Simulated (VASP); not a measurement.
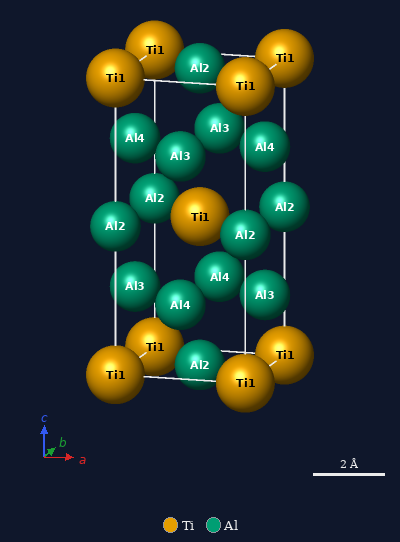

Fig. 1: The structure as given in the input (spheres-only view of the cell 2 times as large as that of the calculation, set on its symmetry axes, seen slightly off an axis; atoms are numbered from 1 in the order of the input).

# Geometry relaxation, with input and output: TiAl₃ (part 1 of 2)

- system: TiAl₃ (4 atoms in the cell)
- method: Kohn-Sham DFT of a periodic cell, r2SCAN with rVV10, VASP PAW PBE potentials, recommended, no spin polarisation (VASP 6.6.1)

The structure derives from a Materials Project entry.

OSZICAR:
```
N       E                     dE             d eps       ncg     rms          rms(c)
DAV:   1     0.118091183288E+03    0.11809E+03   -0.10587E+04  9772   0.160E+03
DAV:   2    -0.273309082658E+02   -0.14542E+03   -0.14378E+03  9844   0.375E+02
DAV:   3    -0.392621114481E+02   -0.11931E+02   -0.11579E+02 17430   0.894E+01
DAV:   4    -0.395526928902E+02   -0.29058E+00   -0.28923E+00 11964   0.146E+01
DAV:   5    -0.395647859178E+02   -0.12093E-01   -0.12091E-01 15784   0.282E+00    0.130E+01
DAV:   6    -0.351989453259E+02    0.43658E+01   -0.25906E+01 14620   0.566E+01    0.555E+00
DAV:   7    -0.344915130575E+02    0.70743E+00   -0.71603E+00 12598   0.234E+01    0.339E+00
DAV:   8    -0.342878551122E+02    0.20366E+00   -0.11421E+00 12304   0.707E+00    0.135E+00
DAV:   9    -0.343682999088E+02   -0.80445E-01   -0.28432E-01  9982   0.683E+00    0.978E-01
DAV:  10    -0.342663360154E+02    0.10196E+00   -0.48702E-01 11108   0.694E+00    0.319E-01
DAV:  11    -0.344313837464E+02   -0.16505E+00   -0.85977E-02 10624   0.301E+00    0.219E-01
DAV:  12    -0.344346001525E+02   -0.32164E-02   -0.15840E-02 12512   0.140E+00    0.388E-02
DAV:  13    -0.344321847333E+02    0.24154E-02   -0.92026E-04 12994   0.389E-01    0.415E-02
DAV:  14    -0.344349088806E+02   -0.27241E-02   -0.33845E-03  9874   0.666E-01    0.224E-02
DAV:  15    -0.344350583775E+02   -0.14950E-03   -0.15219E-04 12050   0.133E-01    0.199E-02
DAV:  16    -0.344350728752E+02   -0.14498E-04   -0.12407E-05 12234   0.401E-02    0.151E-02
DAV:  17    -0.344350689025E+02    0.39726E-05   -0.26643E-05 12316   0.339E-02    0.409E-03
DAV:  18    -0.344350722085E+02   -0.33059E-05   -0.53793E-06 13260   0.167E-02    0.254E-03
DAV:  19    -0.344350711918E+02    0.10167E-05   -0.82986E-07 12172   0.704E-03    0.891E-04
DAV:  20    -0.344350716116E+02   -0.41985E-06   -0.50215E-08  5342   0.271E-03    0.807E-04
DAV:  21    -0.344350710185E+02    0.59314E-06   -0.25781E-08  5156   0.226E-03    0.222E-04
DAV:  22    -0.344350711513E+02   -0.13284E-06   -0.10946E-08  5090   0.116E-03    0.136E-04
DAV:  23    -0.344350711474E+02    0.39111E-08   -0.20389E-09  5042   0.592E-04
   1 F= -.34435071E+02 E0= -.34430977E+02  d E =-.344351E+02
       N       E                     dE             d eps       ncg     rms          rms(c)
DAV:   1    -0.344453677676E+02   -0.10297E-01   -0.20353E-01 12076   0.633E+00    0.888E-01
DAV:   2    -0.344399860187E+02    0.53817E-02   -0.17374E-01 14816   0.395E+00    0.415E-01
DAV:   3    -0.344351970277E+02    0.47890E-02   -0.36016E-02 13528   0.146E+00    0.111E-01
DAV:   4    -0.344351342263E+02    0.62801E-04   -0.16450E-03 12902   0.348E-01    0.331E-02
DAV:   5    -0.344351990437E+02   -0.64817E-04   -0.20671E-04 12142   0.179E-01    0.317E-02
DAV:   6    -0.344351487508E+02    0.50293E-04   -0.34088E-04 14240   0.205E-01    0.727E-03
DAV:   7    -0.344352752866E+02   -0.12654E-03   -0.21051E-04 10822   0.169E-01    0.981E-03
DAV:   8    -0.344352873473E+02   -0.12061E-04   -0.87042E-06 12484   0.334E-02    0.550E-03
DAV:   9    -0.344352871347E+02    0.21256E-06   -0.16055E-06 13720   0.102E-02    0.427E-03
DAV:  10    -0.344352888470E+02   -0.17123E-05   -0.37304E-07 10204   0.853E-03    0.130E-03
DAV:  11    -0.344352889903E+02   -0.14328E-06   -0.62073E-07 11266   0.786E-03    0.439E-04
DAV:  12    -0.344352892498E+02   -0.25948E-06   -0.53144E-08  5420   0.282E-03    0.312E-04
DAV:  13    -0.344352892078E+02    0.42028E-07   -0.11968E-08  5000   0.127E-03
   2 F= -.34435289E+02 E0= -.34431218E+02  d E =-.218060E-03
       N       E                     dE             d eps       ncg     rms          rms(c)
DAV:   1    -0.344369252610E+02   -0.16360E-02   -0.29900E-02 12064   0.243E+00    0.344E-01
DAV:   2    -0.344361923485E+02    0.73291E-03   -0.27116E-02 14808   0.155E+00    0.164E-01
DAV:   3    -0.344354276774E+02    0.76467E-03   -0.54411E-03 13744   0.568E-01    0.409E-02
DAV:   4    -0.344354152193E+02    0.12458E-04   -0.23554E-04 12988   0.126E-01    0.116E-02
DAV:   5    -0.344354228126E+02   -0.75933E-05   -0.37104E-05 11884   0.747E-02    0.123E-02
DAV:   6    -0.344354089521E+02    0.13860E-04   -0.49495E-05 13890   0.789E-02    0.298E-03
DAV:   7    -0.344354279889E+02   -0.19037E-04   -0.35573E-05 10762   0.682E-02    0.424E-03
DAV:   8    -0.344354297309E+02   -0.17420E-05   -0.20465E-06 12508   0.160E-02    0.196E-03
DAV:   9    -0.344354296619E+02    0.68953E-07   -0.24921E-07 11290   0.373E-03
   3 F= -.34435430E+02 E0= -.34431350E+02  d E =-.358515E-03
```

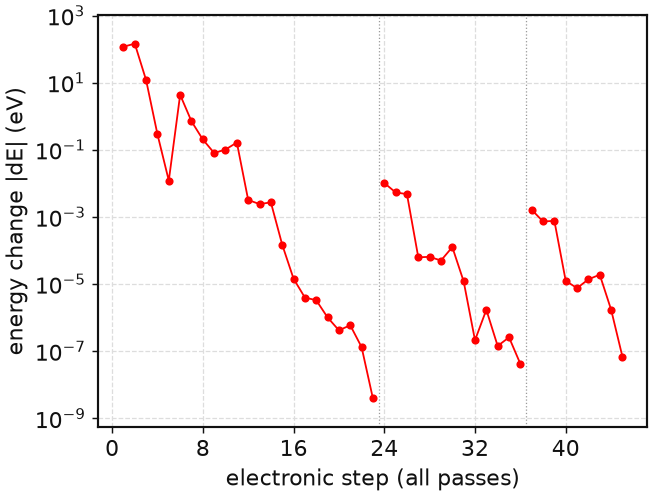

Fig. 2: Convergence of the self-consistent field: energy change |dE| against the electronic step. Each stretch between dotted lines is the SCF of one geometry step of a relaxation. The 3 ionic steps take 9 to 23 electronic steps each. The density is held fixed in the first few steps, and dE rises again when its update begins.

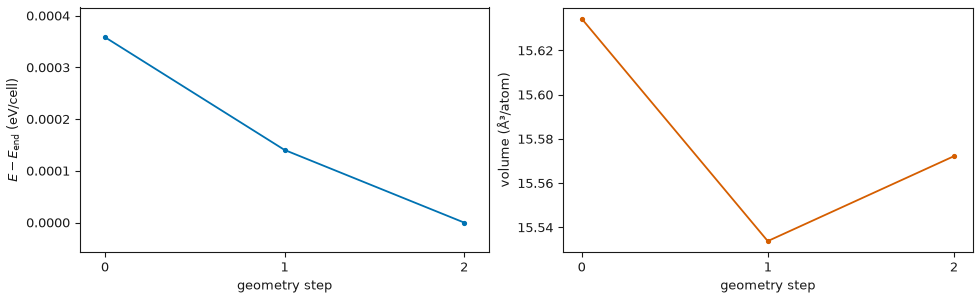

Fig. 3: Progress of the relaxation, step by step (steps are counted from 0). No atom moves by more than 0.005 Å relative to the cell. The energy falls by 0.4 meV per cell of the calculation in 2 geometry steps. All forces vanish by symmetry, so only the cell relaxes.

Parts of OUTCAR:
```
SYSTEM = TiAl3
   PREC = Accurate
   ENCUT = 600
   EDIFF = 1E-7
   ISMEAR = 0
   LREAL = .False.
   LASPH = .True.
   NELM = 60
   ISIF = 3
   METAGGA = R2SCAN
   IVDW_NL = 2
   BPARAM = 11.95
   IBRION = 2
   NSW = 90
   EDIFFG = -0.005

 ion  position               nearest neighbor table
   1  0.000  0.000  0.000-   2 2.70   2 2.70   2 2.70   2 2.70   4 2.87   3 2.87   4 2.87   4 2.87
                             3 2.87   3 2.87   4 2.87   3 2.87
   2  0.500  0.500  0.000-   1 2.70   1 2.70   1 2.70   1 2.70   4 2.87   3 2.87   4 2.87   3 2.87
                             4 2.87   4 2.87   3 2.87   3 2.87
   3  0.750  0.250  0.500-   4 2.70   4 2.70   4 2.70   4 2.70   2 2.87   1 2.87   2 2.87   1 2.87
                             2 2.87   2 2.87   1 2.87   1 2.87
   4  0.250  0.750  0.500-   3 2.70   3 2.70   3 2.70   3 2.70   2 2.87   1 2.87   2 2.87   2 2.87
                             1 2.87   1 2.87   2 2.87   1 2.87

  LATTYP: Found a body centered tetragonal cell.
 ALAT       =     3.8222135400
 C/A-ratio  =     2.2398899199

  Lattice vectors:

 A1 = (  -1.9111067700,   1.9111067700,   4.2806687900)
 A2 = (   1.9111067700,  -1.9111067700,   4.2806687900)
 A3 = (   1.9111067700,   1.9111067700,  -4.2806687900)

Analysis of symmetry for initial positions (statically):
=====================================================================
 Subroutine PRICEL returns:
 Original cell was already a primitive cell.

 Routine SETGRP: Setting up the symmetry group for a
 body centered tetragonal supercell.

 Subroutine GETGRP returns: Found 16 space group operations
 (whereof 16 operations were pure point group operations)
 out of a pool of 16 trial point group operations.

The static configuration has the point symmetry D_4h.

Analysis of symmetry for dynamics (positions and initial velocities):
=====================================================================
 Subroutine PRICEL returns:
 Original cell was already a primitive cell.

 Routine SETGRP: Setting up the symmetry group for a
 body centered tetragonal supercell.

 Subroutine GETGRP returns: Found 16 space group operations
 (whereof 16 operations were pure point group operations)
 out of a pool of 16 trial point group operations.

The dynamic configuration has the point symmetry D_4h.

 Subroutine INISYM returns: Found 16 space group operations
 (whereof 16 operations are pure point group operations),
 and found     1 'primitive' translations

----------------------------------------------------------------------------------------

                                     Primitive cell

  volume of cell :      62.5376

  direct lattice vectors                    reciprocal lattice vectors
    -1.911106770  1.911106770  4.280668790     0.000000000  0.261628501  0.116804178
     1.911106770 -1.911106770  4.280668790     0.261628501  0.000000000  0.116804178
     1.911106770  1.911106770 -4.280668790     0.261628501  0.261628501  0.000000000

  length of vectors
     5.062487873  5.062487873  5.062487873     0.286518217  0.286518217  0.369998575

  position of ions in fractional coordinates (direct lattice)
     0.000000000  0.000000000  0.000000000
     0.500000000  0.500000000  0.000000000
     0.750000000  0.250000000  0.500000000
     0.250000000  0.750000000  0.500000000

  ion indices of the primitive-cell ions
   primitive index   ion index
                 1           1
                 2           2
                 3           3
                 4           4

----------------------------------------------------------------------------------------

 KPOINTS: regular mesh

Automatic generation of k-mesh.
 Grid dimensions read from file:
 generate k-points for:   16   16   16

 Generating k-lattice:

  Cartesian coordinates                     Fractional coordinates (reciprocal lattice)
     0.000000000  0.016351781  0.007300261     0.062500000 -0.000000000  0.000000000
     0.016351781  0.000000000  0.007300261    -0.000000000  0.062500000  0.000000000
     0.016351781  0.016351781  0.000000000     0.000000000  0.000000000  0.062500000

  Length of vectors
     0.017907389  0.017907389  0.023124911

  Shift w.r.t. Gamma in fractional coordinates (k-lattice)
     0.000000000  0.000000000  0.000000000

 Subroutine IBZKPT returns following result:
 ===========================================

 Found    349 irreducible k-points:

 Following reciprocal coordinates:
            Coordinates               Weight
  0.000000  0.000000  0.000000      1.000000
  0.062500 -0.000000  0.000000      8.000000
  0.125000 -0.000000  0.000000      8.000000
  0.187500 -0.000000  0.000000      8.000000
  0.250000 -0.000000  0.000000      8.000000
  0.312500 -0.000000  0.000000      8.000000
  0.375000 -0.000000  0.000000      8.000000
  0.437500 -0.000000  0.000000      8.000000
  0.500000 -0.000000  0.000000      4.000000
  0.062500  0.062500  0.000000      8.000000
  0.125000  0.062500  0.000000     16.000000
  0.187500  0.062500  0.000000     16.000000
  0.250000  0.062500  0.000000     16.000000
  0.312500  0.062500  0.000000     16.000000
  0.375000  0.062500  0.000000     16.000000
  0.437500  0.062500  0.000000     16.000000
  0.500000  0.062500  0.000000     16.000000
 -0.437500  0.062500 -0.000000     16.000000
 -0.375000  0.062500 -0.000000     16.000000
 -0.312500  0.062500 -0.000000     16.000000
 -0.250000  0.062500 -0.000000     16.000000
 -0.187500  0.062500 -0.000000     16.000000
 -0.125000  0.062500 -0.000000     16.000000
 -0.062500  0.062500  0.000000      4.000000
 [... further k-points ...]
   k-points           NKPTS =    349   k-points in BZ     NKDIM =    349   number of bands    NBANDS=     14
   number of dos      NEDOS =    301   number of ions     NIONS =      4
   total plane-waves  NPLWV =  64000
   dimension x,y,z NGX =    40 NGY =   40 NGZ =   40
   dimension x,y,z NGXF=    80 NGYF=   80 NGZF=   80
   ions per type =               1   3
   NGX,Y,Z   is equivalent  to a cutoff of  13.14, 13.14, 13.14 a.u.
   NGXF,Y,Z  is equivalent  to a cutoff of  26.27, 26.27, 26.27 a.u.
 SYSTEM =  TiAl3
   PREC   = accura    normal or accurate (medium, high low for compatibility)
   ISTART =      0    job   : 0-new  1-cont  2-samecut
   ICHARG =      2    charge: 1-file 2-atom 10-const
   ISPIN  =      1    spin polarized calculation?
   LNONCOLLINEAR =      F non collinear calculations
   LSORBIT =      F    spin-orbit coupling
   LASPH  =      T    aspherical Exc in radial PAW
   ENCUT  =  600.0 eV  44.10 Ry    6.64 a.u.  10.11 10.11 10.11*2*pi/ulx,y,z
   NELM   =     60;   NELMIN=  2; NELMDL= -5     # of ELM steps
   EDIFF  = 0.1E-06   stopping-criterion for ELM
   LREAL  =      F    real-space projection
   EDIFFG = -.5E-02   stopping-criterion for IOM
   NSW    =     90    number of steps for IOM
   IBRION =      2    ionic relax: 0-MD 1-quasi-New 2-CG
   NFREE  =      1    steps in history (QN), initial steepest desc. (CG)
   ISIF   =      3    stress and relaxation
   ISYM   =      2    0-nonsym 1-usesym 2-fastsym
   POTIM  = 0.5000    time-step for ionic-motion
   TEBEG  =    0.0;   TEEND  =   0.0 temperature during run
   PSTRESS=    0.0 pullay stress
   NELECT =      21.0000    total number of electrons
   NUPDOWN=      -1.0000    fix difference up-down
   EMIN   =  10.00;   EMAX   =-10.00  energy-range for DOS
   EFERMI =   0.00;   METHOD = LEGACY
   ISMEAR =     0;   SIGMA  =   0.10  broadening in eV -4-tet -1-fermi 0-gaus
   EFERMI_NEDOS =   21; number of points for ismear=-14 and -15
   IALGO  =     38    algorithm
   IMIX   =      4    mixing-type and parameters
     AMIX     =   0.40;   BMIX     =  1.00
     AMIX_MAG =   1.60;   BMIX_MAG =  1.00
  volume/ion in A,a.u.               =      15.63       105.51
  Fermi-wavevector in a.u.,A,eV,Ry     =   1.137891  2.150303 17.616776  1.294796
  Thomas-Fermi vector in A             =   2.274596
   LORBIT       =      0    0 simple, 1 ext, 2 COOP (PROOUT), +10 PAW based schemes
   METAGGA = R2SCAN    functional components
   LHFCALC =     F    Hartree Fock is set to
   AEXX    =    0.0000 exact exchange contribution
   IVDW_NL    =     2    kernel type
   BPARAM     =11.9500
   IVDW    =     0    specifies the selected vdW correction
   LEPSILON=     F    determine dielectric tensor
   LRPA    =     F    only Hartree local field effects (RPA)
 conjugate gradient relaxation of ions
 non-spin polarized calculation
 Gauss-broadening in eV      SIGMA  =   0.10
  energy-cutoff  :      600.00
  volume of cell :       62.54
 maximum number of plane-waves:      2122
   NGX = 21   NGY = 21   NGZ = 21

--------------------------------------- Ionic step        1  -------------------------------------------

 number of electron      20.9999999 magnetization
```

Cost: the VASP run behind this (4 atoms in its input) took 40 min (wall time) on one MPI rank of Intel Xeon 6975P-C (Granite Rapids). Launch command: `mpirun -np 1 vasp_std > vasp.out`. The host was shared, so the time is rough.
